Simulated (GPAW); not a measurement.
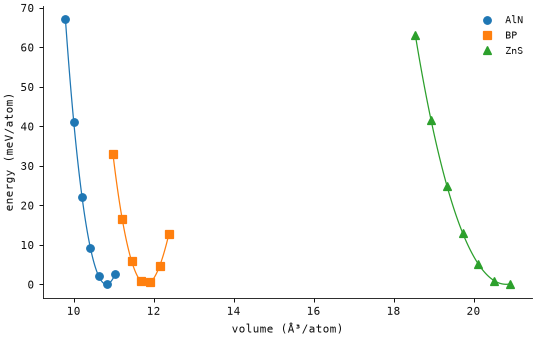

Caption: Energy against volume, with one curve for each compound, for AlN, BP and ZnS (all in space group F-43m (No. 216)).

Settings that differ: AlN: wave cutoff 800 eV, k mesh 10×10×10; BP: wave cutoff 800 eV, k mesh 10×10×10; ZnS: wave cutoff 600 eV, k mesh 7×7×7.

The fitted equilibrium volumes, smallest first, are AlN 10.816, BP 11.810, ZnS 20.816 Å³/atom. The fitted bulk moduli, smallest first, are ZnS 66.5, BP 160.4, AlN 187.6 GPa.

Method: PAW DFT in plane waves, on a grid or in atomic orbitals, no spin polarisation; energies at scaled volumes of the given cell, shape and fractions fixed, counted from the fit's minimum, third-order Birch-Murnaghan fit (GPAW 26.7.0). Level: BEEF-vdW.

```tsv
setting	value
occupations	Fermi–Dirac
smearing width	0.05 eV
potentials	GPAW PAW data sets (gpaw data 1.2.1)
```

Timing: 3 timed runs behind this (BEEF-vdW equation of state; inputs of 2 atoms) needed 70 s to 1.8 min of wall time each, on one thread of various Arm Neoverse and Intel Xeon processors. The hosts were shared, so the times are rough.
